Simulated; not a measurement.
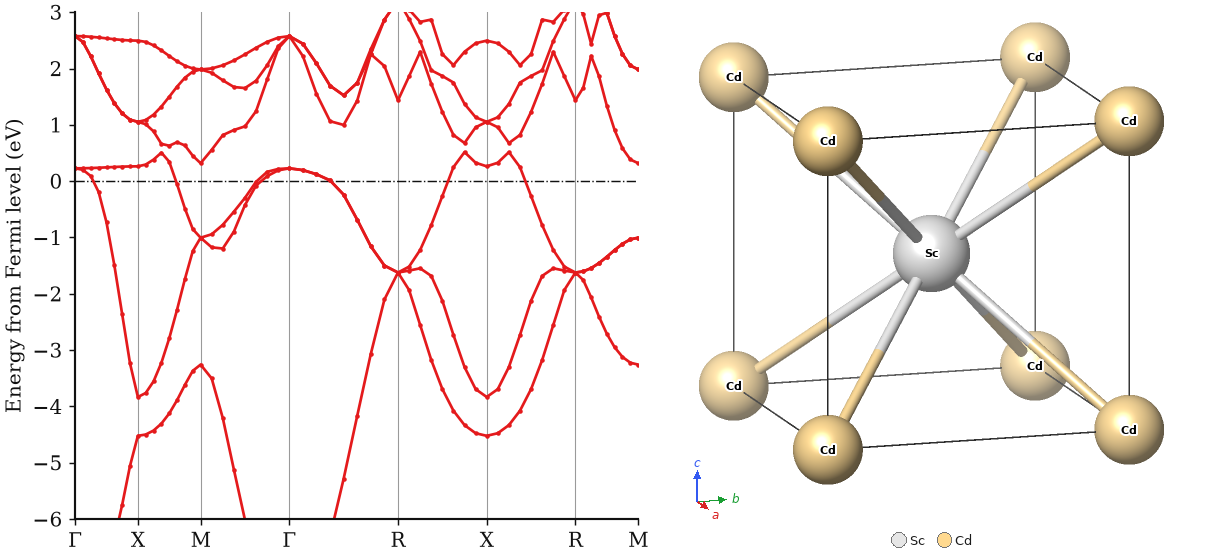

(Drawn from a calculation with the program.)

Band structure, beside the structure. Energies are counted from the Fermi level. The path runs straight from each named point to the next.

This input was run:

```
crystal:
  lattice:
    - [3.52625559, 0.0, 0.0]
    - [0.0, 3.52625559, 0.0]
    - [0.0, 0.0, 3.52625559]
  atoms:
    - { symbol: Sc, position: [0.5, 0.5, 0.5] }
    - { symbol: Cd, position: [0.0, 0.0, 0.0] }
kpoints:
  mp_grid: { grid: [9, 9, 9] }
  band_path:
    path:
      - [0.0, 0.0, 0.0]
      - [0.0, 0.5, 0.0]
      - [0.5, 0.5, 0.0]
      - [0.0, 0.0, 0.0]
      - [0.5, 0.5, 0.5]
      - [0.0, 0.5, 0.0]
      - [0.5, 0.5, 0.5]
      - [0.5, 0.5, 0.0]
    npoints: 8
scf:
  occupations: { method: fermi_dirac, width: 0.05 }
hamiltonian:
  xc: r2scan
  pseudopotentials: { kind: all_electron, datasets: crystal }
output:
  forces: true
  stress: true
  eigenvalues: true
  efg: { contact_densities: true }
```

**Does this material conduct, going by its bands?**

A metal: 2 bands cross the Fermi level along this path.

**Which levels at X lie nearest to the Fermi level?**

At X the nearest levels lie 3.83 eV below and 0.26 eV above the Fermi level.

**On which lines of the path do bands cross the Fermi level?**

Bands cross the Fermi level on Γ–X, X–M, M–Γ, Γ–R, R–X and X–R, and not on R–M.

The run behind this (2 atoms in its input) needed 7.6 s of wall time on one thread (processor not recorded). The program was a development build.
